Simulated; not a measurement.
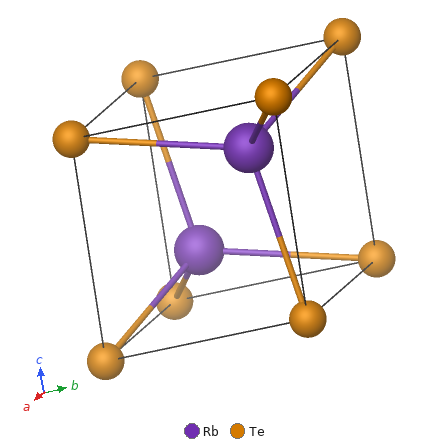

System: Rb₂Te, space group Fm-3m (No. 225). The picture shows the cell.

Starting cell:
```
CELL_PARAMETERS angstrom
0.00000 4.27615 4.27615
4.27615 0.00000 4.27615
4.27615 4.27615 0.00000
ATOMIC_POSITIONS crystal
Rb 0.25000 0.25000 0.25000
Rb 0.75000 0.75000 0.75000
Te 0.00000 0.00000 0.00000
```

Calculation: Born effective charges by linear response at the zone centre, in units of the proton charge, Cartesian axes of the given cell; DFT, PBE, plane waves, PAW. Level: PBE, no spin polarisation.

```csv
setting,value
periodic directions,3
potentials,PAW
wave cutoff,420 eV
k mesh,4×4×4
```

Predict the mean Born effective charge of each atom. The cases: Rb 1; Rb 2; Te.

The largest in size is that of Te, −1.97 e, and the charges add up to 0.00 e. The charges are isotropic.

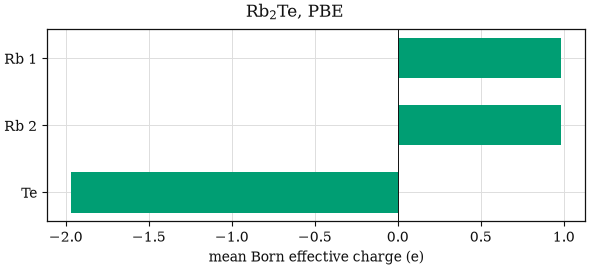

Timing: the run behind this (3 atoms in its input) took 25 s of wall time on 2 threads of Arm Neoverse V2, with a peak memory of 0.59 GiB. The host was shared, so the time is rough. The program was a development build.
